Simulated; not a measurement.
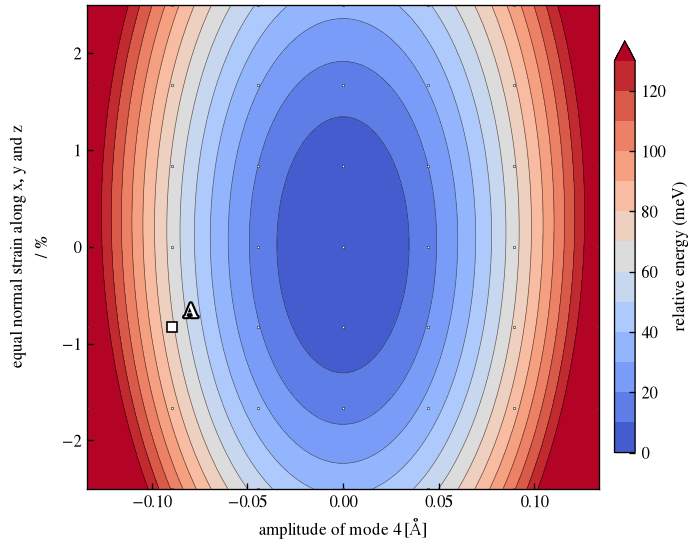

Be (P6_3/mmc, No. 194; 2 atoms in the cell). 
- The energy is mapped over a normal mode and a strain (zone-centre modes of the 2-atom cell of this scan) (x along [1 0 0], y along [1 2 0], z along [0 0 1] of the conventional cell).
- The first coordinate is: amplitude of mode 4 (501 cm⁻¹), largest displacement in the unstrained cell; the second: equal normal strain along x, y and z.
- Nothing is relaxed (the pattern is fixed in fractional coordinates).
- The grid has 7 × 7 points; 28 points were computed and 21 follow by symmetry.
- Points are written as (first, second).
- All energies are given in meV per cell relative to the lowest grid point.
- Computed with DFT LDA+D3(BJ), scalar-relativistic, plane waves, PAW. Settings: cutoff 520 eV, k-mesh 24×24×14 in the order of the run's cell vectors, gaussian smearing 0.15 eV, no spin polarisation.

Drawn: filled contours, dots at the grid points, one colour for all values above the top of the scale, the point A. Between grid points the surface is interpolated.

> Which way does the force act at A, and how strong is it?

A, at (−0.089 Å, −0.83 %), is not a stationary point. The computed force is 1500 meV for each Å towards larger values of the first coordinate and 12 meV for each 1 % towards larger values of the second coordinate.

The run behind this (2 atoms in its input) took 12 min (wall time) on one thread of Arm Neoverse N1. Command: `dft run input.yaml --threads 1 --pin off --max-ram 2048MiB --backend cpu --events-out ev --progress --plain --runs-dir out`. The host was shared with other jobs. The program was a development build.
